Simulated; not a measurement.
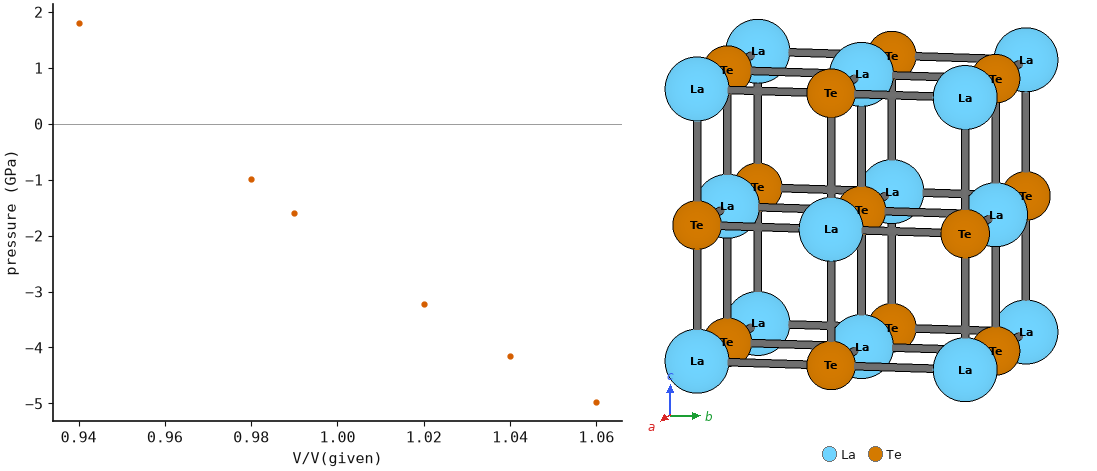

The picture above shows the pressure against V/V(given) for LaTe, space group Fm-3m (No. 225). The conventional cell is drawn beside the plot.

The given structure:
```
La Te
1.0
     0.00000    3.21100    3.21100
     3.21100    0.00000    3.21100
     3.21100    3.21100    0.00000
La Te
1 1
Direct
  0.00000 0.00000 0.00000
  0.50000 0.50000 0.50000
```

Method: periodic Kohn-Sham DFT of a crystal at fixed atoms, scaled to the stated factor times the given cell; pressure positive in compression. Level: LDA.

| setting | value |
| --- | --- |
| method | frozen-core PAW |
| relativity | scalar |
| k mesh | 10×10×10 |
| occupations | Fermi–Dirac |
| smearing width | 0.08 eV |
| wave cutoff | 420 eV |
| PAW set | soft_2 |

V(given) is 33.11 Å³/atom.

The points at V/V(given) 0.96, 1.00 and 1.01 are left out of the plot. What values does the calculation give there?

```csv
V/V(given),pressure (GPa)
0.96,0.321
1.00,-2.171
1.01,-2.709
```

Limits of the calculation: PAW files made with PBE; no spin-orbit coupling on heavy atoms.

Time and hardware: 9 timed runs behind this (inputs of 2 atoms) took 5.9 to 18 s of wall time each (median 6.3 s), on one thread of Arm Neoverse V1. Launch command: `dft run input.yaml --threads 1 --pin off --max-ram 3072MiB --backend cpu --events-out ev --progress --plain --runs-dir out`. The hosts were shared, so the times are rough. The program was a development build.
